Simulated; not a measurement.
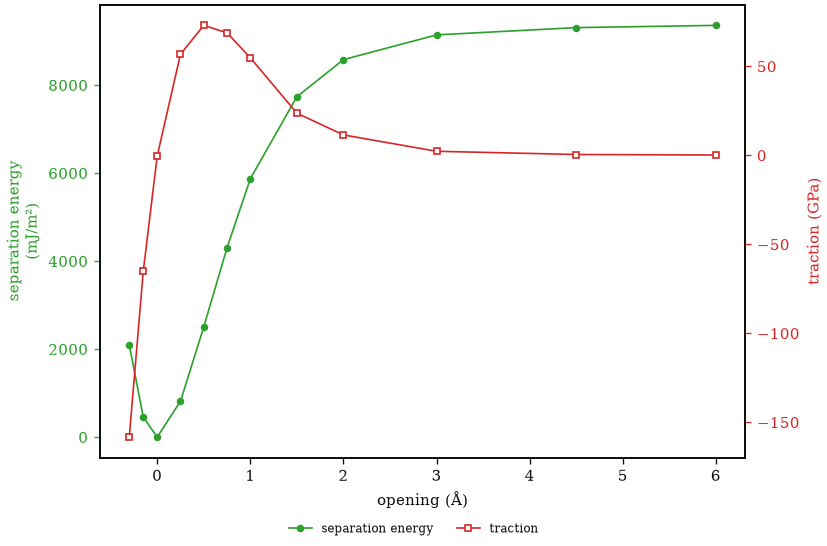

The plot gives the computed separation energy and traction against opening for W₂N₃, space group P6_3/mmc (No. 194).

Starting cell:
```yaml
crystal:
  lattice:
    - [-2.91096, 0.00000, 0.00000]
    - [-1.45548, -2.52097, 0.00000]
    - [0.00000, 0.00000, 17.15500]
  atoms:
    - { symbol: W, position: [0.66667, 0.66667, 0.45725] }
    - { symbol: W, position: [0.33333, 0.33333, 0.12825] }
    - { symbol: W, position: [0.33333, 0.33333, 0.95725] }
    - { symbol: W, position: [0.66667, 0.66667, 0.62825] }
    - { symbol: N, position: [0.66667, 0.66667, 0.19308] }
    - { symbol: N, position: [0.33333, 0.33333, 0.39242] }
    - { symbol: N, position: [0.33333, 0.33333, 0.69308] }
    - { symbol: N, position: [0.66667, 0.66667, 0.89242] }
    - { symbol: N, position: [0.66667, 0.66667, 0.04275] }
    - { symbol: N, position: [0.33333, 0.33333, 0.54275] }
```

Calculation: rigid opening of a crystal across a plane by lengthening cell vector c along the normal, one cut a cell, unrelaxed, by plane-wave density functional theory with PAW datasets, free energies less that of the undisturbed cell; scalar-relativistic. Level: PBE, no spin polarisation.

- wave cutoff: 420 eV
- k mesh: 15×15×3
- occupations: Gaussian
- smearing width: 0.15 eV
- k shift: (0, 0, 0) (mesh steps)
- start: relaxed
- height of the cut: 0 (fraction of cell vector c)

What work of separation does the curve reach?

Answer. The energy levels off at about 9360 mJ/m², the work of separating the two rigid halves, or 4680 mJ/m² for each new face on average.

Is the given structure stable along this path?

Answer. Yes: the energy rises on both sides of the starting structure, which is therefore a minimum along this path.

Read off the course of the traction.

Answer. It goes from −158 GPa at opening −0.30 Å to 0 GPa at 6.00 Å, not monotonically, with a high of 73 GPa at 0.50 Å.

Cost: 12 of the runs behind this (PBE single point; inputs of 10 atoms) took 7.1 to 27 s of wall time each (median 14 s), on 2 threads of virtual AMD Turin (Zen 5). Launch command: `dft run input.yaml --threads 2 --pin off --max-ram 5120MiB --backend cpu --events-out ev --progress --plain --runs-dir out`. The hosts were shared, so the times are rough. The program was a development build.
